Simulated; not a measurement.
The calculation's input:

```
crystal:
  lattice:
    - [3.4270240978, 0.0, 0.0]
    - [-1.7135120489, 2.9678899281, 0.0]
    - [0.0, 0.0, 11.2391082136]
  atoms:
    - { symbol: O, position: [0.3333333333, 0.6666666667, 0.7192695859], spin: 0.63 }
    - { symbol: O, position: [0.0, 0.0, 0.9473970808], spin: 0.63 }
    - { symbol: O, position: [0.0, 0.0, 0.0526029192], spin: 0.63 }
    - { symbol: O, position: [0.6666666667, 0.3333333333, 0.2807304141], spin: 0.63 }
    - { symbol: O, position: [0.6666666667, 0.3333333333, 0.3859362525], spin: 0.63 }
    - { symbol: O, position: [0.3333333333, 0.6666666667, 0.6140637475], spin: 0.63 }
basis:
  ecutwfc: 500
kpoints:
  mp_grid: { grid: [12, 12, 4] }
hamiltonian:
  xc: r2scan
scf:
  occupations: { method: gaussian, width: 0.02 }
output:
  forces: true
  stress: true
  eigenvalues: true
  populations: true
  write_density: true
  write_potential: true
  elf: true
  volumetric_format: npy
magnetization:
  spin_polarized: true
relax:
  adjacent_minimum: "off"
  f_tol: 0.008
  max_steps: 40
```

Launched as:

```sh
dft run input.yaml --threads 1 --pin off --max-ram 2560MiB --backend cpu --events-out ev --progress --plain --runs-dir out
```

Below, planes, directions and counts refer to the conventional cell (a = 3.43 Å, b = 3.43 Å, c = 11.24 Å, α = 90.00°, β = 90.00°, γ = 120.00°).

Space group R-3m; changed on purpose from its base cell (strain along c alone, the other axes held, atoms relaxed: -2.0 %); spin-polarised.

Theory: DFT r2SCAN, scalar-relativistic, plane waves, PAW.

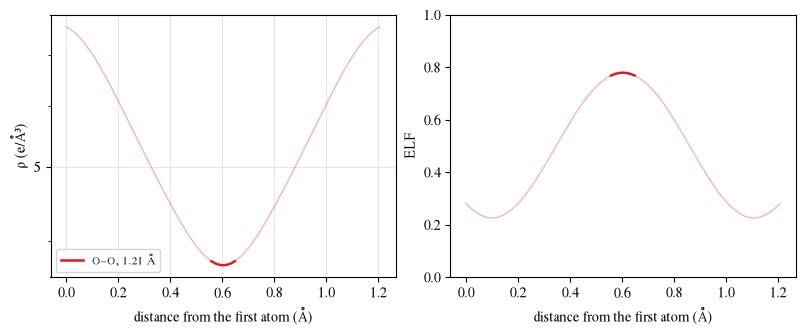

O. Valence charge density (pseudo) and ELF along straight lines between neighbouring atoms. Thin, pale parts lie inside the atomic spheres.

Core electrons are frozen (PAW), and the valence fields are smoothed inside the atomic spheres.

**What can be read from the curves?**

O–O (1.21 Å): the density is about 3.7 e/Å³ at the midpoint; the ELF peaks at about 0.80 between the atoms (inside overlapping PAW spheres, so only a guide): localised, covalent bonding.

Cost: the r2SCAN relaxation behind this (6 atoms in its input) took 5.4 min of wall time on one thread of Arm Neoverse V1, with a peak memory of 0.97 GiB. The host was shared with other jobs. The program was a development build.
